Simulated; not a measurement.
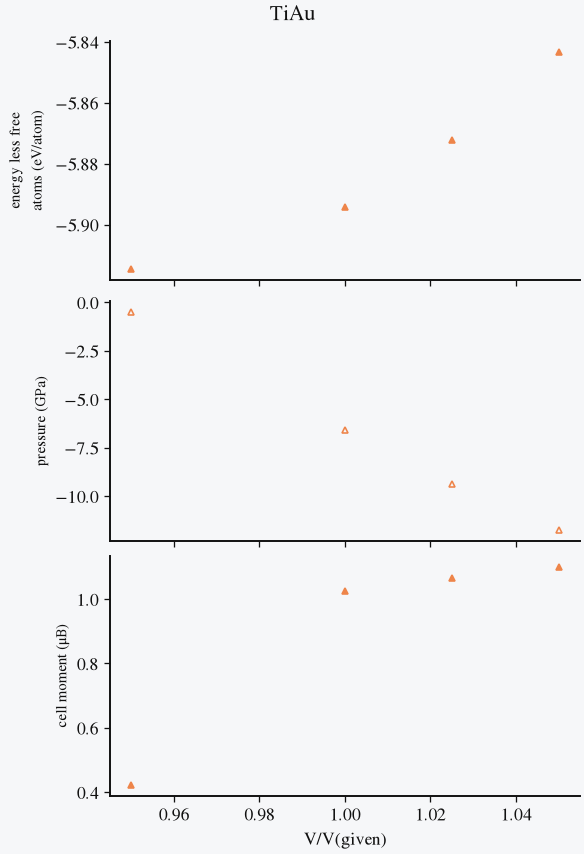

Plotted: energy less free atoms, pressure and cell moment against V/V(given) for TiAu, space group Pm-3m (No. 221).

Cell as given: a = 3.279 Å, b = 3.279 Å, c = 3.279 Å, α = 90.00°, β = 90.00°, γ = 90.00°; 2 atoms.

Method: periodic Kohn-Sham DFT of a crystal at fixed atoms, scaled to the stated factor times the given cell; pressure positive in compression, energy less spherical unpolarised free atoms. Level: PBEsol, collinear spin, no spin-orbit coupling. The state reached is ferromagnetic.

- method: all-electron LAPW
- relativity: scalar
- k mesh: 10×10×10
- occupations: Fermi–Dirac
- smearing width: 0.03 eV
- basis error target: 0.5 (meV/atom)
- nucleus: Gaussian

V(given) is 17.63 Å³/atom.

The point at V/V(given) 0.975 is left out of the plot. What does the calculation give there?

```
V/V(given)  energy less free atoms (eV/atom)  pressure (GPa)  cell moment (μB)
     0.975                           -5.9083            -4.1             0.575
```

Caveats: no spin-orbit coupling on heavy atoms; the volumes run don't bracket the minimum of the energy, so any equilibrium value is extrapolated.

Run times: 5 timed runs behind this (inputs of 2 atoms) took 58 s to 2.5 min of wall time each (median 72 s), on one thread of Arm Neoverse V1. Launch command: `dft run input.yaml --threads 1 --pin off --max-ram 3072MiB --backend cpu --events-out ev --progress --plain --runs-dir out`. The hosts were shared, and the program was a development build.
